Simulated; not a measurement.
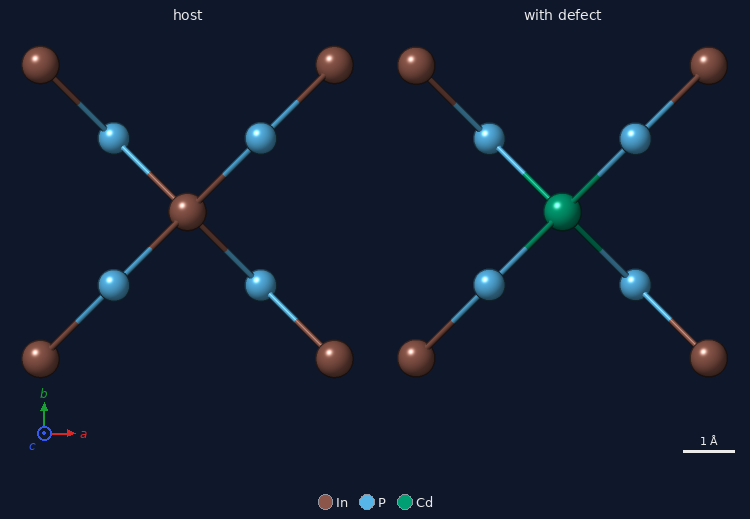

Left: perfect InP. Right: the same region with one point defect, after relaxing the atoms in a supercell of 54 sites. The picture is a ball-and-stick view of the atoms within 4.6 Å of one point, in a slice 3.4 Å thick across the line of sight, seen along the c axis.

The calculation used DFT, PBE, plane-wave PAW, default files, scalar-relativistic, frozen cores. Settings: plane-wave cutoff 420 eV; k-point mesh 3 × 3 × 3; occupations fermi dirac; smearing width 0.01 eV; no spin polarisation. A uniform background neutralises the charged cell. The axes drawn are those of the host's conventional cell.

What kind of defect was made?

Answer. An indium atom is replaced by cadmium.

The charge state of the cell is −1.

How does the lattice respond?

Answer. In the host the In atom has 4 P at 2.54 Å; the Cd atom ends with 4 P at 2.53 Å. Of the host's atoms, an indium atom moves furthest from its site, by 0.03 Å. Relaxing the atoms from the host's sites lowers the energy by 0.07 eV.

Limits of the set-up: the cell is charged, on a uniform background, and energies carry no finite-size correction.

Timing: the run behind this (54 atoms in its input) took 2.1 min of wall time on 4 threads of AMD EPYC 9R14 (Zen 4), with a peak memory of 6.6 GiB. Command: `dft run input.yaml --threads 4 --pin off --max-ram 8192MiB --backend cpu --events-out ev --progress --plain --runs-dir out`. The machine was shared, and the program was a development build.
